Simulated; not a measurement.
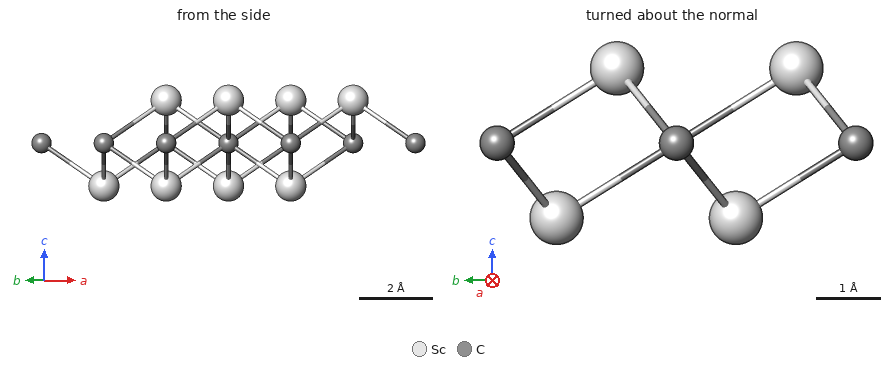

A ball-and-stick picture of a periodic sheet, seen from the side and turned about the normal. The surface normal points up in side views; the vacuum is left out. 2×2 cells are drawn in the plane, with atoms at the edges repeated.

The cell holds 2 Sc, 1 C.

Question: With which atoms do the two faces end?

Answer: The top face ends in Sc, the bottom face in Sc. The two faces are alike.

Question: How far does the slab extend along the normal?

Answer: About 2.4 Å from the lowest to the highest atom.

Question: How are the atomic planes stacked?

Answer: Three planes: Sc / C / Sc.

Question: What does the bonding look like?

Answer: Around each Sc lie three C in a trigonal pyramidal arrangement at about 2.2 to 2.3 Å. About every C there are six Sc in a distorted octahedral arrangement at about 2.2 to 2.3 Å. The contacts within bonding distance build Sc2C layers parallel to the surface.

Provenance: a structure based on an entry of the Materials Project, from which a slab or single sheet was cut. The cell was then strained or its atoms displaced on purpose. The atoms were relaxed in a fixed cell with DFT PBE+D3(BJ), scalar-relativistic, plane waves, PAW.

The PBE+D3(BJ) relaxation behind this (3 atoms in its input) took 1.7 min on one thread (processor not recorded). Launch command: `dft run input.yaml --threads 1 --pin off --max-ram 3072MiB --backend cpu --events-out ev --progress --plain --runs-dir out`. The program was a development build.
